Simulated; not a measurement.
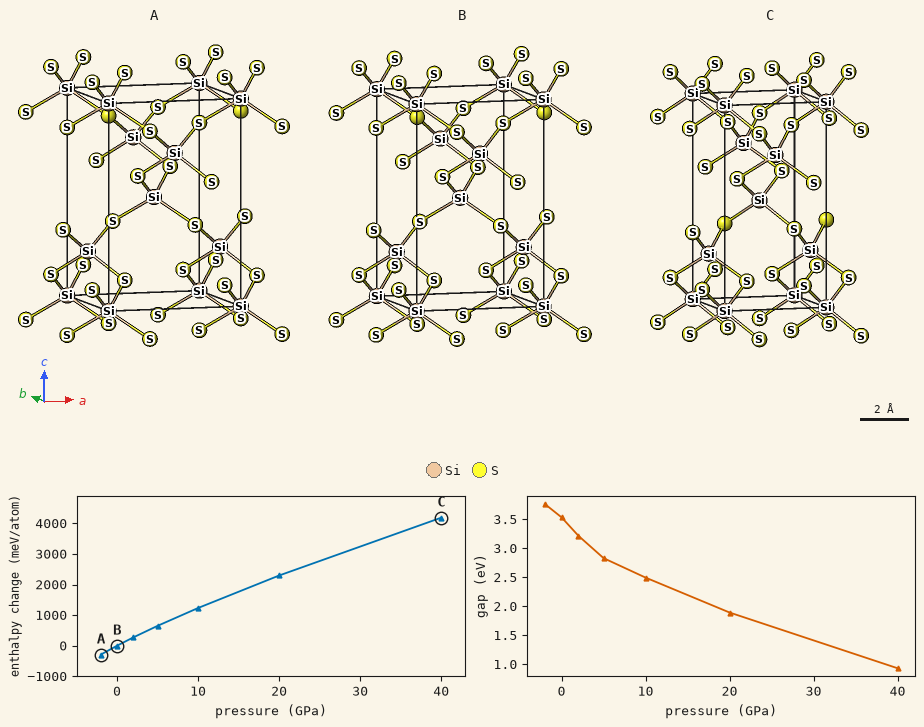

Members of a series of calculations on crystalline SiS2 (set up in I-42d), marked on the first curve. The picture is a ball-and-stick view of the conventional cell (2 times the calculation's cell), seen slightly off an axis. Lengths and directions refer to the drawn axes.

These are results of DFT r2SCAN, scalar-relativistic, plane waves, PAW, not measurements. Set-up: plane-wave cutoff 500 eV; occupations gaussian; smearing width 0.02 eV; no spin polarisation. The k-mesh is chosen for each cell (6×6×6, 8×8×8).

Describe the series.

The structure is relaxed at several pressures. A (pressure −2.0 GPa): enthalpy change −290 meV/atom, volume 24.31 Å³ per atom, gap 3.76 eV. B (pressure 0.0 GPa): enthalpy change 0.0 meV/atom, volume 22.35 Å³ per atom, gap 3.53 eV. C (pressure 40.0 GPa): enthalpy change 4185 meV/atom, volume 14.25 Å³ per atom, gap 0.93 eV. The rest compares A with C. Cell: a = b 5.782 → 4.449 Å (−23.1 %), c 8.727 → 8.641 Å (−1.0 %). Volume −41.4 %. Among the bonded contacts that change: S–Si 2.151 → 2.038 Å.

Cost: 7 of the runs behind this (inputs of 6 atoms) took 63 s to 3.1 min of wall time each (median 1.7 min), on 1 to 2 threads of Arm Neoverse V1 or Arm Neoverse V2. Of these: r2SCAN cell relaxation, 63 s on 2 threads. The hosts were shared with other jobs. The program was a development build.
